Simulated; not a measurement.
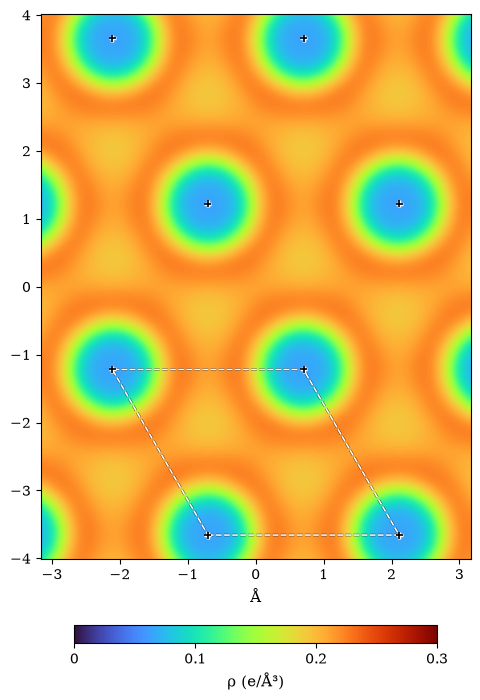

The valence electron density on a plane through atoms (crosses mark nuclei in the plane).

Computed with DFT PBEsol, scalar-relativistic, plane waves, PAW.

Candidates:
A. PbO₂, a = 5.14 Å, b = 5.14 Å, c = 3.42 Å, α = 90.00°, β = 90.00°, γ = 90.00°. Space group P4₂/mnm; changed on purpose from its base cell (volume × 1.06, shape and atoms relaxed); computed pressure about −6 GPa in this cell.
B. TiO, a = 3.03 Å, b = 3.03 Å, c = 3.24 Å, α = 90.00°, β = 90.00°, γ = 120.00°. Space group P-6m2; computed pressure about −40 GPa in this cell; computed without spin polarisation.
C. Al, a = 2.82 Å, b = 2.82 Å, c = 9.25 Å, α = 90.00°, β = 90.00°, γ = 120.00°. Space group P6₃/mmc; a cell that goes back to a database of computed crystals (as listed there, or changed since), not necessarily the ambient phase.

> Which system is this?

Candidate C: Al on the (001) plane of the conventional cell, which holds Al. Al–Al (2.82 Å): ρ is about 0.21 e/Å³ halfway.

Time and hardware: 3 timed runs behind this (inputs of 2 to 6 atoms) took 8.2 to 96 s of wall time each, on one thread of Arm Neoverse V1 or Intel Xeon Platinum 8488C (Sapphire Rapids). The hosts were shared, so the times are rough. The program was a development build.
